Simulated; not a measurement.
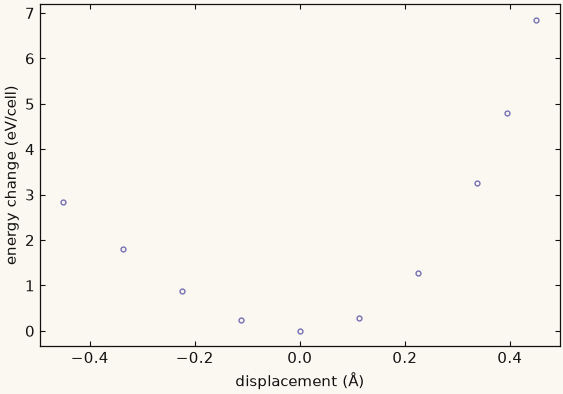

The figure shows the energy change against displacement for BN, space group P6_3/mmc (No. 194).

Structure:
```xyz
4
Lattice="2.5043 0.0000 0.0000 -1.2522 2.1688 0.0000 0.0000 0.0000 7.0191" Properties=species:S:1:pos:R:3 pbc="T T T"
B     0.0000    1.4459    1.7548
B     1.2522    0.7229    5.2643
N     0.0000    1.4459    5.2643
N     1.2522    0.7229    1.7548
```

How it was computed, with an electronic-structure code: one atom of a crystal moved along a line, all else fixed, by plane-wave density functional theory with PAW datasets, free energies less that of the undisturbed cell, pressure positive in compression; scalar-relativistic. Level: PBEsol, no spin polarisation.

- wave cutoff: 420 eV
- k mesh: 12×12×4
- occupations: Gaussian
- smearing width: 0.05 eV
- k shift: (0, 0, 0) (mesh steps)
- start: relaxed
- moved atom: 3
- direction: (0.7071, −0.7071, 0) (Cartesian unit vector)

From this curve and the settings, what does the calculation give for the force along the direction (sum over moved atoms), pressure and gap on the k mesh at the same points?

The force along the direction (sum over moved atoms) falls from 9.5 eV/Å at displacement −0.4500 Å to −42.0 eV/Å at 0.4500 Å, and changes sign near 0.00 Å. The pressure goes from 25.2 GPa at displacement −0.4500 Å to 54.4 GPa at 0.4500 Å, not monotonically, with a low of 0.0 GPa at 0.0000 Å. The gap on the k mesh stays open and runs from 1.733 eV at displacement −0.4500 Å to 2.956 eV at 0.4500 Å, with its largest value, 4.269 eV, at 0.0000 Å, with its least value, 1.729 eV, at −0.3375 Å.

| displacement (Å) | force along the direction (sum over moved atoms) (eV/Å) | pressure (GPa) | gap on the k mesh (eV) |
| --- | --- | --- | --- |
| −0.4500 | 9.5 | 25.2 | 1.733 |
| −0.3375 | 8.8 | 15.7 | 1.729 |
| −0.2250 | 7.1 | 7.7 | 2.596 |
| −0.1125 | 4.1 | 2.1 | 4.067 |
| 0.0000 | 0.0 | 0.0 | 4.269 |
| 0.1125 | −5.3 | 2.5 | 3.975 |
| 0.2250 | −12.6 | 11.1 | 2.591 |
| 0.3375 | −23.6 | 27.5 | 2.238 |
| 0.3938 | −31.6 | 39.4 | 2.549 |
| 0.4500 | −42.0 | 54.4 | 2.956 |

Keep in mind: atoms far too close at some points of the scan.

Run times: 10 of the runs behind this (PBEsol single point; inputs of 4 atoms) took 1.6 to 11 s of wall time each (median 7.5 s), on one thread of AMD EPYC 7R43 (Zen 3). Launch command: `dft run input.yaml --threads 1 --pin off --max-ram 2560MiB --backend cpu --events-out ev --progress --plain --runs-dir out`. The hosts were shared with other jobs. The program was a development build.
